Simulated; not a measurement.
## What a change does: single-point calculation on Ta2N

System: Ta2N (P-3m1, 3 atoms in the cell).
Method of run A: DFT r2SCAN, scalar-relativistic, plane waves, PAW, spin-polarised.

The structure derives from a Materials Project entry. Text and figures count atoms from 1; the logs count them from 0 in places.

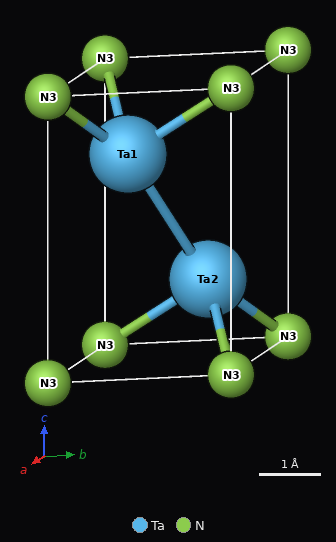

The input geometry (ball-and-stick view of the cell of the calculation, seen slightly off an axis; atoms are numbered from 1 in the order of the input).

**Input, run A**
```yaml
crystal:
  lattice:
    - [3.112861506, 0.0, 0.0]
    - [-1.556430753, 2.6958171426, 0.0]
    - [0.0, 0.0, 4.869841]
  atoms:
    - { symbol: Ta, position: [0.66666667, 0.33333333, 0.745289], spin: 1.0 }
    - { symbol: Ta, position: [0.33333333, 0.66666667, 0.254711], spin: 1.0 }
    - { symbol: "N", position: [0.0, 0.0, 0.0] }
basis:
  ecutwfc: 500
kpoints:
  mp_grid: { grid: [6, 6, 4] }
hamiltonian:
  xc: r2scan
scf:
  occupations: { method: gaussian, width: 0.1 }
  lower_state_search: "off"
output:
  forces: true
  stress: true
  eigenvalues: true
  populations: true
magnetization:
  spin_polarized: true
```

Command:
```bash
dft run input.yaml --threads 1 --pin off --max-ram 2560MiB --backend cpu --events-out ev --progress --plain --runs-dir out
```

Hardware: 1 thread of Intel Xeon (Granite Rapids), 192 GiB of memory available, shared host.

**Output, shortened to warnings, some set-up lines, iterations and results (run A)**
```
WARN: the starting moments were not kept: the SCF closed with an absolute magnetisation of 2.0e-5 μB, where they sum to 2 μB in size (2 sites). That is at most 0.1 of that sum. Measured as dr2_m measures the in/out step, that magnetisation stands 4.2e-11 eV from none, at or under the dr2_threshold of 1.0e-7 eV: it is no larger than a step whose dr2_m would equal this threshold. The system may …
Basis set: ecut = 500 eV, 1085 PW (Γ), exchange–correlation on 96×96×144 points (64 copies of the dense FFT grid, shifted against one another)
Symmetry: 12 space group operations
k-points: 24 of 144
Initial density: superposition of atomic densities (chi_scale 0.1, normalization cell, long waves kept (reshape's long-wave potential 0.06 eV rms))
[...]
SCF iter   1: F=-20274.361686 eV  HF=-20276.228936 eV  |F-HF|=1.87e0  |Δ(HF+E_count)|=         —  Δρ=4.97e-2 (↑4.97e-2 ↓4.56e-2)  dr2=3.19e0  dr2_τ=6.66e-2  dr2_m=5.61e-1  …
SCF iter   2: F=-20275.163842 eV  HF=-20276.219447 eV  |F-HF|=1.06e0  |Δ(HF+E_count)|=   9.49e-3  Δρ=3.69e-2 (↑3.69e-2 ↓3.35e-2)  dr2=1.92e0  dr2_τ=9.45e-3  dr2_m=2.97e-1  …
SCF iter   3: F=-20276.050622 eV  HF=-20276.070312 eV  |F-HF|=1.97e-2  |Δ(HF+E_count)|=   1.49e-1  Δρ=2.24e-2 (↑2.24e-2 ↓2.16e-2)  dr2=2.19e-1  dr2_τ=5.94e-3  dr2_m=1.60e-1  …
SCF iter   4: F=-20276.144926 eV  HF=-20276.090187 eV  |F-HF|=5.47e-2  |Δ(HF+E_count)|=   1.99e-2  Δρ=1.66e-2 (↑1.58e-2 ↓1.66e-2)  dr2=2.12e-2  dr2_τ=1.95e-3  dr2_m=8.93e-2  …
SCF iter   5: F=-20276.150401 eV  HF=-20276.121009 eV  |F-HF|=2.94e-2  |Δ(HF+E_count)|=   3.08e-2  Δρ=1.16e-2 (↑1.15e-2 ↓1.16e-2)  dr2=6.94e-3  dr2_τ=8.34e-4  dr2_m=4.93e-2  …
[... 8 lines ...]
SCF iter  14: F=-20276.161323 eV  HF=-20276.161322 eV  |F-HF|=7.78e-7  |Δ(HF+E_count)|=   7.01e-7  Δρ=6.51e-6 (↑6.51e-6 ↓5.27e-6)  dr2=9.92e-9  dr2_τ=6.69e-10  dr2_m=1.08e-8  …
SCF iter  15: F=-20276.161323 eV  HF=-20276.161323 eV  |F-HF|=2.66e-7  |Δ(HF+E_count)|=   5.68e-7  Δρ=4.79e-6 (↑4.79e-6 ↓4.18e-6)  dr2=3.85e-9  dr2_τ=3.83e-10  dr2_m=6.61e-9  …
SCF iter  16: F=-20276.161323 eV  HF=-20276.161323 eV  |F-HF|=1.03e-8  |Δ(HF+E_count)|=   2.85e-7  Δρ=1.00e-6 (↑1.00e-6 ↓9.02e-7)  dr2=1.72e-10  dr2_τ=1.49e-11  …
SCF iter  17: F=-20276.161323 eV  HF=-20276.161323 eV  |F-HF|=4.71e-9  |Δ(HF+E_count)|=   6.52e-9  Δρ=3.26e-7 (↑3.26e-7 ↓3.05e-7)  dr2=5.21e-11  dr2_τ=1.45e-12  …
SCF 1 converged in 17 iterations: F = -20276.161323 eV  dr2 = 5.21e-11
this state was not tested for a lower state beside it, because the mixer in use, unlike msr1, does not test its closes by its own steps (another_mixer; see scf.mixing.algorithm and scf.lower_state_search)
SCF converged after 17 iterations
Magnetization: 0.0000 μB (15.5000 up, 15.5000 down)
Absolute magnetization: 0.0000 μB (∫|ρ↑−ρ↓|, with the PAW one-centre terms)
Spin contamination: 0.0000 ħ² per cell (⟨S²⟩ above its minimum at these occupations)
Per-site moments (μB) at R_I (Å): [(2.599243316739856e-6, 0.9007781886800433), (2.599243316742726e-6, 0.9007781886800433), (-3.905317575813988e-6, 0.9007781886800433)]
Free energy (F): -20276.161323 eV
Harris-Foulkes:  -20276.161323 eV  (|F-HF|=4.71e-9)
Internal energy: -20276.154721 eV  (E = F + TS)
E sigma→0 (E₀):  -20276.158022 eV
Entropy (-TS):   -0.006603 eV (-2.201 meV/atom)
Fermi energy:    19.690808 eV
--- Per-component energies (eV) ---
  E_band       = -209.688730
  E_kinetic    = 866.210104
  E_local      = -1250.270157  (includes V_loc(G=0)·N_el)
  E_nonlocal   = 73.226506
  E_hartree    = 432.085785
  E_xc         = -469.430022
  E_vxc        = -529.468475  (∫ρ·V_xc dr)
  E_paw        = -16974.740497  (= ΣΔE_a)
  E_vpaw       = -260.536174  (= ΣTr[D̂ρ^β])
  E_aug_tail   = 0.000168  (compensation charges beyond the density's cutoff)
  E_vtau       = 26.977781  (kinetic-family band-sum trace: ∫τ·v_τ [+ j·A + Jᵃ·Aᵃ] dr)
  E_ewald      = -2951.694484
  E_core_change = -1.542125  (= ΣΔE_core)
  E_smearing   = -0.006603  (= −TS)
  E_closure    = 0.000000  (closes the sum)
  Σ components = -20276.161323   (vs F -20276.161323, Δ=0.00e0)
--- Forces (eV/Å), atoms counted from 1 ---
  atom   1  Ta     0.00000000    -0.00000000     0.19294027
  atom   2  Ta     0.00000000     0.00000000    -0.19294027
  atom   3  N      0.00000000     0.00000000     0.00000000
  max |Σ_I F_I| component: 3.70e-17 eV/Å
--- Stress (GPa, compression-positive) ---
       -5.972956      -0.000000       0.000000
       -0.000000      -5.972956      -0.000000
        0.000000      -0.000000      -3.685303
  P = ⅓ Tr σ = -5.2104 GPa (-52.104 kbar)
--- Löwdin populations: 3 sites ---
  site symbol       q [e]    m [muB]
     0     Ta     12.5329     0.0000
     1     Ta     12.5329     0.0000
     2      N      5.7127    -0.0000
  spilling = 0.007147 (of n_electrons = 31.000000)
```

The input of run B differs as follows (lines with − go, lines with + come):
```diff
-    - { symbol: Ta, position: [0.66666667, 0.33333333, 0.745289], spin: 1.0 }
-    - { symbol: Ta, position: [0.33333333, 0.66666667, 0.254711], spin: 1.0 }
+    - { symbol: Ta, position: [0.66666667, 0.33333333, 0.745289] }
+    - { symbol: Ta, position: [0.33333333, 0.66666667, 0.254711] }
-  populations: true
-magnetization:
-  spin_polarized: true
```

Predict how the results change.

The energy is the same within 0.01 meV per atom. The SCF takes 8 iterations against 17. The two runs start from different initial densities, which also moves the count.

**Output, shortened to warnings, some set-up lines, iterations and results (run B)**
```
Basis set: ecut = 500 eV, 1085 PW (Γ), exchange–correlation on 96×96×144 points (64 copies of the dense FFT grid, shifted against one another)
Symmetry: 12 space group operations
k-points: 24 of 144
Initial density: superposition of atomic densities (neutral atoms: chi_scale 0, normalization atom), corrected by the library's trained network
[...]
SCF iter   1: F=-20276.155522 eV  HF=-20276.089130 eV  |F-HF|=6.64e-2  |Δ(HF+E_count)|=         —  Δρ=8.08e-3  dr2=1.54e-2  dr2_τ=1.41e-1  ethr=1.77e-3  ⟨swp⟩=5.7  Hψ=2362  …
SCF iter   2: F=-20276.160638 eV  HF=-20276.159882 eV  |F-HF|=7.56e-4  |Δ(HF+E_count)|=   7.08e-2  Δρ=4.61e-3  dr2=4.25e-3  dr2_τ=4.20e-4  ethr=4.97e-5  ⟨swp⟩=2.3  Hψ=1098  …
SCF iter   3: F=-20276.159546 eV  HF=-20276.162016 eV  |F-HF|=2.47e-3  |Δ(HF+E_count)|=   2.13e-3  Δρ=1.46e-3  dr2=2.87e-3  dr2_τ=1.14e-4  ethr=1.37e-5  ⟨swp⟩=2.0  Hψ=888  …
SCF iter   4: F=-20276.160998 eV  HF=-20276.161413 eV  |F-HF|=4.15e-4  |Δ(HF+E_count)|=   6.03e-4  Δρ=1.04e-3  dr2=5.07e-4  dr2_τ=4.44e-5  ethr=9.25e-6  ⟨swp⟩=2.0  Hψ=798  …
SCF iter   5: F=-20276.161304 eV  HF=-20276.161322 eV  |F-HF|=1.80e-5  |Δ(HF+E_count)|=   9.04e-5  Δρ=3.40e-4  dr2=4.05e-5  dr2_τ=1.33e-5  ethr=1.64e-6  ⟨swp⟩=2.0  Hψ=726  …
SCF iter   6: F=-20276.161320 eV  HF=-20276.161322 eV  |F-HF|=2.11e-6  |Δ(HF+E_count)|=   6.00e-7  Δρ=1.44e-4  dr2=6.85e-6  dr2_τ=2.71e-7  ethr=1.31e-7  ⟨swp⟩=2.0  Hψ=566  …
SCF iter   7: F=-20276.161323 eV  HF=-20276.161323 eV  |F-HF|=5.84e-8  |Δ(HF+E_count)|=   1.42e-6  Δρ=2.18e-5  dr2=1.06e-7  dr2_τ=5.90e-9  ethr=2.21e-8  ⟨swp⟩=2.0  Hψ=643  …
SCF iter   8: F=-20276.161323 eV  HF=-20276.161323 eV  |F-HF|=1.54e-9  |Δ(HF+E_count)|=   1.14e-7  Δρ=2.43e-6  dr2=1.15e-9  dr2_τ=1.94e-10  ethr=3.23e-10  ⟨swp⟩=7.2  Hψ=2045  …
SCF 1 converged in 8 iterations: F = -20276.161323 eV  dr2 = 1.15e-9
SCF converged after 8 iterations
Free energy (F): -20276.161323 eV
Harris-Foulkes:  -20276.161323 eV  (|F-HF|=1.54e-9)
Internal energy: -20276.154721 eV  (E = F + TS)
E sigma→0 (E₀):  -20276.158022 eV
Entropy (-TS):   -0.006603 eV (-2.201 meV/atom)
Fermi energy:    19.690813 eV
--- Per-component energies (eV) ---
  E_band       = -209.688545
  E_kinetic    = 866.209965
  E_local      = -1250.269826  (includes V_loc(G=0)·N_el)
  E_nonlocal   = 73.226450
  E_hartree    = 432.085595
  E_xc         = -469.429997
  E_vxc        = -529.468444  (∫ρ·V_xc dr)
  E_paw        = -16974.740467  (= ΣΔE_a)
  E_vpaw       = -260.536145  (= ΣTr[D̂ρ^β])
  E_aug_tail   = 0.000168  (compensation charges beyond the density's cutoff)
  E_vtau       = 26.977780  (kinetic-family band-sum trace: ∫τ·v_τ [+ j·A + Jᵃ·Aᵃ] dr)
  E_ewald      = -2951.694484
  E_core_change = -1.542125  (= ΣΔE_core)
  E_smearing   = -0.006603  (= −TS)
  E_closure    = -0.000000  (closes the sum)
  Σ components = -20276.161323   (vs F -20276.161323, Δ=0.00e0)
--- Forces (eV/Å), atoms counted from 1 ---
  atom   1  Ta     0.00000000    -0.00000000     0.19294601
  atom   2  Ta     0.00000000     0.00000000    -0.19294601
  atom   3  N      0.00000000     0.00000000     0.00000000
  max |Σ_I F_I| component: 0.00e0 eV/Å
--- Stress (GPa, compression-positive) ---
       -5.972891       0.000000       0.000000
        0.000000      -5.972891      -0.000000
        0.000000      -0.000000      -3.685381
  P = ⅓ Tr σ = -5.2104 GPa (-52.104 kbar)
```

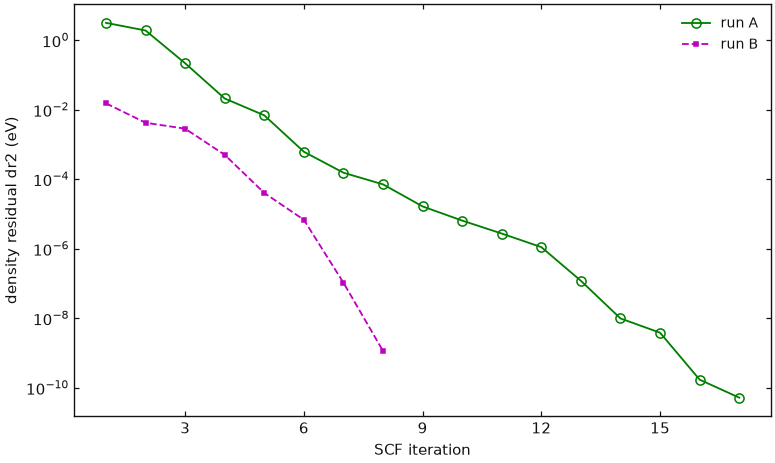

Convergence of the two runs: density residual dr2 against the SCF iteration. Run A takes 17 iterations in all, and run B takes 8.

**The two runs side by side**

| quantity | run A | run B |
| --- | --- | --- |
| outcome | converged | converged |
| free energy per atom (eV) | −6758.7204 | −6758.7204 |
| energy per atom, smearing taken to zero (eV) | −6758.7193 | −6758.7193 |
| gap on the mesh (eV) | 0.00 | 0.00 |
| net moment of the cell (μB) | 0.00 | – |
| absolute moment of the cell (μB) | 0.00 | – |
| pressure (GPa) | −5.21 | −5.21 |
| largest force (eV/Å) | 0.193 | 0.193 |
| SCF iterations | 17 | 8 |
| irreducible k-points | 24 | 24 |
| plane waves at Γ | 1085 | 1085 |
| wall time (shared host) | 6.5 s | 1.9 s |

For both runs: Spin–orbit coupling is left out, which matters for Ta. The cell is under a tension of 5.2 GPa at this level, so it is not at its volume of zero pressure. For run A: The electronic state found may not be the lowest one. Warnings: starting moments were lost or changed; no lower state was ruled out. For run B: The cell holds an odd number of electrons but the run has no spin polarisation.
